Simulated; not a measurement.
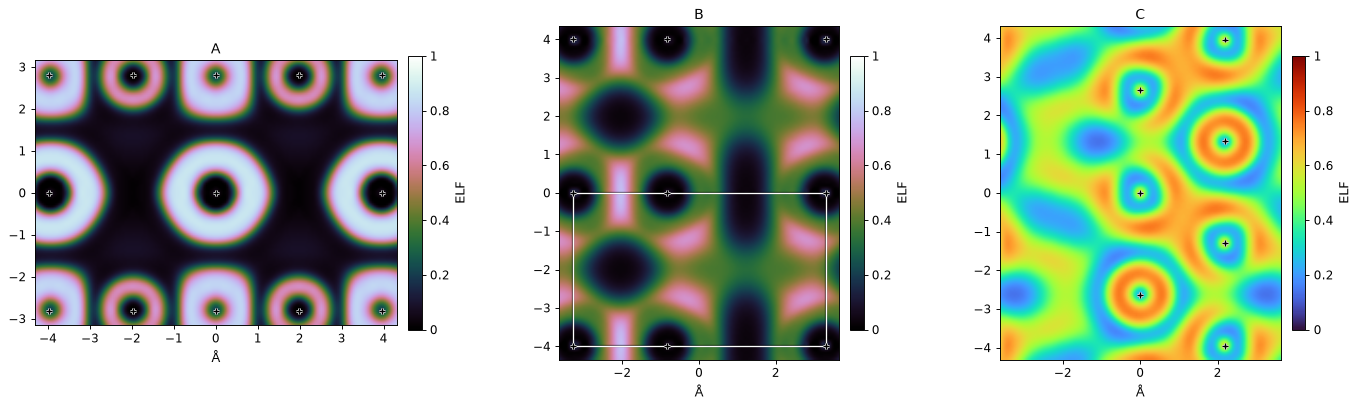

The ELF of 3 systems, each on a plane through atoms (crosses mark nuclei in the plane).

Computed with DFT PBEsol, scalar-relativistic, plane waves, PAW.

System 1: Si$_{2}$Mo, the (110) plane of the conventional cell. Space group P6₂22; a cell that goes back to a database of computed crystals (as listed there, or changed since), not necessarily the ambient phase; computed without spin polarisation.

```xyz
9
Lattice="4.5744 0.0000 0.0000 -2.2872 3.9616 0.0000 0.0000 0.0000 6.5666" Properties=species:S:1:pos:R:3 pbc="T T T"
Si   -1.1607    3.3112    5.4721
Si    1.1265    0.6504    1.0944
Si    2.2872    2.6608    3.2833
Si    3.4480    0.6504    5.4721
Si    1.1607    3.3112    1.0944
Si    0.0000    1.3007    3.2833
Mo    2.2872    0.0000    3.2833
Mo   -1.1436    1.9808    1.0944
Mo    1.1436    1.9808    5.4721
```

System 2: Ge, the (11̄0) plane of the conventional cell. Space group P6₃/mmc; a cell that goes back to a database of computed crystals (as listed there, or changed since), not necessarily the ambient phase.

```
Ge
1.0
     3.99864    0.00000    0.00000
    -1.99932    3.46292    0.00000
     0.00000    0.00000    6.59206
Ge
4
Direct
  0.66667 0.33333 0.06278
  0.33333 0.66667 0.56278
  0.66667 0.33333 0.43722
  0.33333 0.66667 0.93722
```

System 3: BaTiO$_{3}$, the (11̄0) plane of the conventional cell. Space group Pm-3m; computed without spin polarisation.

```
Ba Ti O
1.0
     3.96986    0.00000    0.00000
     0.00000    3.96986    0.00000
     0.00000    0.00000    3.96989
Ba Ti O
1 1 3
Direct
  0.00000 0.00000 0.00000
  0.50000 0.50000 0.50000
  0.50000 0.50000 0.00000
  0.50000 0.00000 0.50000
  0.00000 0.50000 0.50000
```

> Match each panel to its system.

Panel A is system 3, BaTiO$_{3}$: the plane holds Ba, Ti and O. Ti–O (1.98 Å): the ELF peaks at about 0.85 in the valence shell of O, 0.6 Å from its nucleus, and is about 0.20 at the midpoint; no shared electron pair shows on this line. Panel B is system 2, Ge: the plane holds Ge. Ge–Ge (2.47 Å): the ELF peaks at about 0.75 between the atoms. Panel C is system 1, Si$_{2}$Mo: the plane holds Si and Mo. Si–Si (2.55 Å): the ELF peaks at about 0.70 between the atoms.

Wall times: PBEsol single point (5 atoms), 9.5 s; PBEsol cell relaxation (2 runs, 4 to 9 atoms), 24 to 66 s each. They ran on 2 threads of various Arm Neoverse and Intel Xeon processors. Launch command: `dft run input.yaml --threads 2 --pin off --max-ram 5120MiB --backend cpu --events-out ev --progress --plain --runs-dir out`. The times give a sense of scale, and aren't a controlled comparison. The hosts were shared with other jobs. The program was a development build.
